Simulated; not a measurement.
System: wurtzite MgSe, space group P6_3mc (No. 186), 4 atoms in the cell, relaxed with r2SCAN.

```cif
data_structure
_symmetry_space_group_name_H-M 'P 1'
_symmetry_Int_Tables_number 1
_cell_length_a 4.2227
_cell_length_b 4.2227
_cell_length_c 6.8125
_cell_angle_alpha 90.000
_cell_angle_beta 90.000
_cell_angle_gamma 120.000
_cell_volume 105.20
loop_
_atom_site_label
_atom_site_type_symbol
_atom_site_fract_x
_atom_site_fract_y
_atom_site_fract_z
_atom_site_occupancy
Mg1 Mg 0.66667 0.33333 0.49810 1
Mg2 Mg 0.33333 0.66667 0.99810 1
Se1 Se 0.66667 0.33333 0.87690 1
Se2 Se 0.33333 0.66667 0.37690 1
```

Level of theory: PBE, built-in PAW set, no spin polarisation, no spin-orbit coupling, 12×12×4 k mesh, 420 eV cutoff, Fermi-Dirac smearing of 0.02 eV.

Predict the main features of the band structure and density of states. The path is Γ–M–K–Γ–A–L–H–A|L–M|H–K.

The bands leave a gap. The gap along this path is 2.66 eV and direct: both edges lie at Γ. The top valence level at Γ is a single band, not degenerate (spin aside). The next level lies only 0.07 eV lower. The direct gaps are 2.66 eV at Γ, 5.75 eV at K and 4.62 eV at M. Within the window shown, the tallest peak of the filled states lies 0.7 eV under the valence-band top, at about 6.1 states per eV and cell.

Spin-orbit coupling is left out, which matters for Se. LDA, GGA and most meta-GGA functionals understate gaps. The usual form of MgSe is rocksalt.

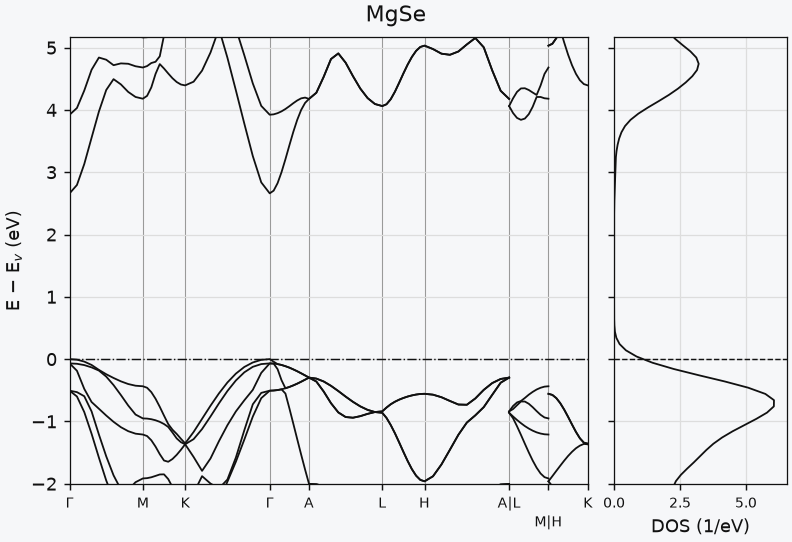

Band structure and density of states. Energies are counted from the top of the valence band. The DOS curve is built from the levels of the k mesh with Gaussians 0.55 eV wide, which also blur the band edges; ripples of that width can come from the mesh.

Run time: the PBE band structure behind this (4 atoms in its input) took 26 s (wall time) on 2 threads of Arm Neoverse N1. The command was `dft run input.yaml --threads 2 --pin off --max-ram 2211MiB --backend cpu --events-out ev --progress --plain --runs-dir out`. The host was shared, and the program was a development build.
